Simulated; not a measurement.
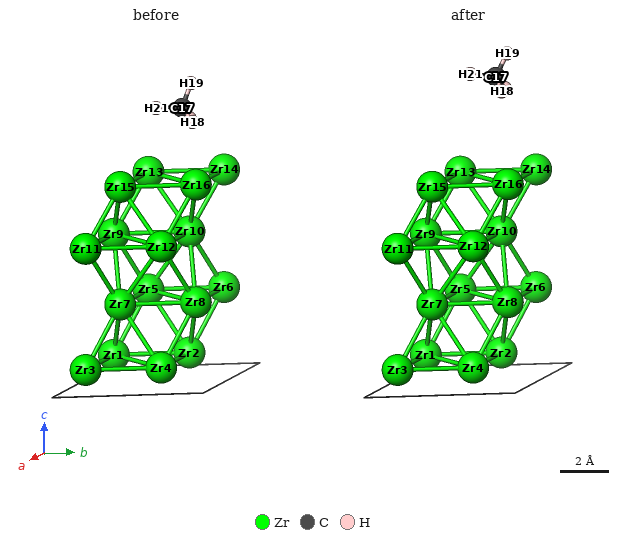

The structure of a slab of composition Zr16H4C (cut from the P6_3/mmc phase) before (left) and after (right) a constrained relaxation, at one scale.

A ball-and-stick model of the cell of the calculation, outlined in the plane, without the vacuum (origin shifted), seen slightly off an axis.

Case: 1 CH4 a cell, tilted, over a hollow Zr-Zr-Zr site. The slab is the (0 0 1) face of Zr with CH4 on it. 8 atoms are held fixed.

Method: DFT PBE, scalar-relativistic, plane waves, PAW.

Input
```yaml
crystal:
  lattice:
    - [6.4672522316, 0.0, 0.0]
    - [-3.2336261158, 5.6008047253, 0.0]
    - [0.0, 0.0, 27.4179408194]
  atoms:
    - { symbol: Zr, position: [0.3333333333, 0.1666666667, 0.291779753] }
    - { symbol: Zr, position: [0.3333333333, 0.6666666667, 0.291779753] }
    - { symbol: Zr, position: [0.8333333333, 0.1666666667, 0.291779753] }
    - { symbol: Zr, position: [0.8333333333, 0.6666666667, 0.291779753] }
    - { symbol: Zr, position: [0.1666666667, 0.3333333333, 0.3860153835] }
    - { symbol: Zr, position: [0.1666666667, 0.8333333333, 0.3860153835] }
    - { symbol: Zr, position: [0.6666666667, 0.3333333333, 0.3860153835] }
    - { symbol: Zr, position: [0.6666666667, 0.8333333333, 0.3860153835] }
    - { symbol: Zr, position: [0.3333333333, 0.1666666667, 0.4831110613] }
    - { symbol: Zr, position: [0.3333333333, 0.6666666667, 0.4831110613] }
    - { symbol: Zr, position: [0.8333333333, 0.1666666667, 0.4831110613] }
    - { symbol: Zr, position: [0.8333333333, 0.6666666667, 0.4831110613] }
    - { symbol: Zr, position: [0.1666666667, 0.3333333333, 0.5717778515] }
    - { symbol: Zr, position: [0.1666666667, 0.8333333333, 0.5717778515] }
    - { symbol: Zr, position: [0.6666666667, 0.3333333333, 0.5717778515] }
    - { symbol: Zr, position: [0.6666666667, 0.8333333333, 0.5717778515] }
    - { symbol: C, position: [0.4770555846, 0.671996933, 0.6852291139] }
    - { symbol: H, position: [0.6534686066, 0.805228189, 0.6702024566] }
    - { symbol: H, position: [0.4598358693, 0.7228499977, 0.7230182392] }
    - { symbol: H, position: [0.3333333333, 0.6666666667, 0.6622295749] }
    - { symbol: H, position: [0.4616020739, 0.493248783, 0.6854625377] }
basis:
  ecutwfc: 420
kpoints:
  mp_grid: { grid: [4, 4, 1] }
hamiltonian:
  xc: pbe
scf:
  occupations: { method: gaussian, width: 0.1 }
output:
  forces: true
  eigenvalues: true
  write_density: true
  write_potential: true
  elf: true
  volumetric_format: npy
relax:
  adjacent_minimum: "off"
  f_tol: 0.04
  max_steps: 100
  constraints: [{ sites: [0, 1, 2, 3, 4, 5, 6, 7] }]
efield:
  axis: 3
  dipole_correction: true
  ramp_width: 0.04
```

Command:
```bash
dft run input.yaml --threads 4 --pin off --max-ram 10240MiB --backend cpu --events-out ev --progress --plain --runs-dir out
```

> Summarise the run.

H21 moves most: 1.53 Å at 7° to the normal (+c side). Largest moves by element: H 1.53 Å, C 1.47 Å, Zr 0.01 Å. The cell stays as it was. Among the contacts that change: C17–H18 1.109 → 1.096 Å, Zr5–Zr10 3.252 → 3.257 Å. Over 10 accepted moves (11 points after the start) the energy falls by 0.175 eV per cell of the calculation. The largest force component left free by the constraints goes from 0.39 to 0.0078 eV/Å. The line search rejected the trial step at point 8 of the run, counted from 0. The forces were under the threshold at step 7 (counted from 0), but the run went on from there.

Limits of the set-up: the periodic images lie only 6.5 Å apart, so the values are limited by the cell's size.

The PBE relaxation behind this (21 atoms in its input) needed 7.2 min of wall time on 4 threads of Arm Neoverse V2, with a peak memory of 2.8 GiB. The host was shared, and the program was a development build.
